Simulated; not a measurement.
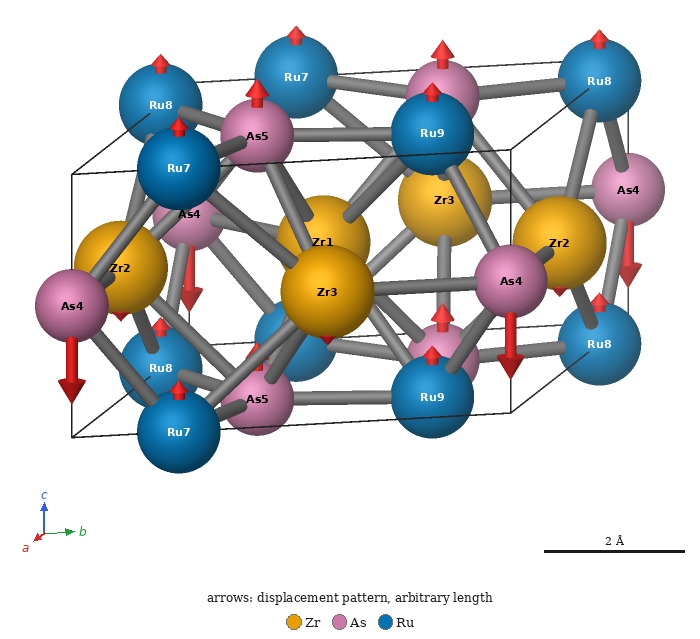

One vibrational mode of solid ZrAsRu at the zone centre. The red arrows give the relative displacements of the atoms. The picture is a ball-and-stick view of the cell of the calculation, seen slightly off an axis.

Method: DFT LDA, scalar-relativistic, plane waves, PAW.

The input:
```yaml
crystal:
  lattice:
    - [6.5158958004, 0.0, 0.0]
    - [-3.2579479002, 5.6429312916, 0.0]
    - [0.0, 0.0, 3.8602399929]
  atoms:
    - { symbol: Zr, position: [0.4171475009, 0.4171475009, 0.5] }
    - { symbol: Zr, position: [0.5828524991, 0.0, 0.5] }
    - { symbol: Zr, position: [0.0, 0.5828524991, 0.5] }
    - { symbol: As, position: [0.0, 0.0, 0.5] }
    - { symbol: As, position: [0.6666666667, 0.3333333333, 0.0] }
    - { symbol: As, position: [0.3333333333, 0.6666666667, 0.0] }
    - { symbol: Ru, position: [0.0, 0.2437041868, 0.0] }
    - { symbol: Ru, position: [0.2437041868, 0.0, 0.0] }
    - { symbol: Ru, position: [0.7562958132, 0.7562958132, 0.0] }
basis:
  ecutwfc: 420
kpoints:
  mp_grid: { grid: [6, 6, 10] }
hamiltonian:
  xc: lda
scf:
  occupations: { method: fermi_dirac, width: 0.15 }
output:
  eigenvalues: true
phonons:
  method: dfpt
  eigenvectors: true
```

Run as
```bash
dft run input.yaml --threads 2 --pin off --max-ram 6144MiB --backend cpu --events-out ev --progress --plain --runs-dir out
```

The frequencies depend somewhat on the k-mesh and the smearing.

> What mode is this, and where does it lie in the spectrum?

This is the A₂″ mode at 274 cm⁻¹, the highest optical level, infrared-active by symmetry. The As (1b) and Zr sublattices move against the As (2c) and Ru sublattices, along c; it stretches short As–Ru bonds (2.50 Å); the kinetic energy is shared as As 72 %, Ru 16 %, Zr 12 %. In this calculation the crystal has no gap, so free carriers would screen its infrared response.

Timing: the LDA phonon run behind this needed 28 min of wall time on 2 threads of Intel Xeon at 2.5 GHz (Skylake/Cascade Lake), with a peak memory of 4.1 GiB. The host was shared, so the time is rough. The program was a development build.
